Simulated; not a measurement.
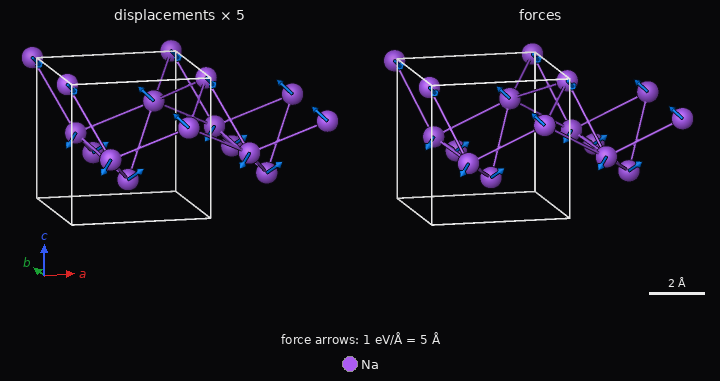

Left: a symmetric starting cell of Na (made from another compound by putting Na in place of Li), with blue arrows for the displacements applied to it (without the part that the change of the cell carries along). Right: the displaced structure with the computed forces. Besides, all lengths are scaled by −0.6 % (volume −1.9 %). Style: ball-and-stick. Shown: the cell of the calculation, repeated 2 × 2 × 1 with one cell outlined, slightly off an axis.

Method: DFT PBE, scalar-relativistic, plane waves, PAW. Settings: plane-wave cutoff 420 eV; k-point mesh 8 × 8 × 8; occupations gaussian; smearing width 0.1 eV; no spin polarisation.

**Describe the distortion and the response.**

Atoms are displaced by 0.18 Å relative to the cell. No relaxation follows. The starting cell wasn't computed here and needn't be at equilibrium, so the pressure needn't be due to the change alone. The pressure is 1.5 GPa (not all of it need come from the change, since the unchanged cell can be under pressure at this level too). The largest forces, 0.15 eV/Å, act on 4 Na atoms of the calculation's cell. The forces point along the displacements, not back (cosine 1.00). Near-neighbour distances before and after: Na–Na 3.214 → 3.206 Å. The space group stays P2_13 (No. 198).

Cost: the PBE single point behind this (4 atoms in its input) needed 19 s (wall time) on one thread (processor not recorded). Command: `dft run input.yaml --threads 1 --pin off --max-ram 1331MiB --backend cpu --events-out ev --progress --plain --runs-dir out`. The program was a development build.
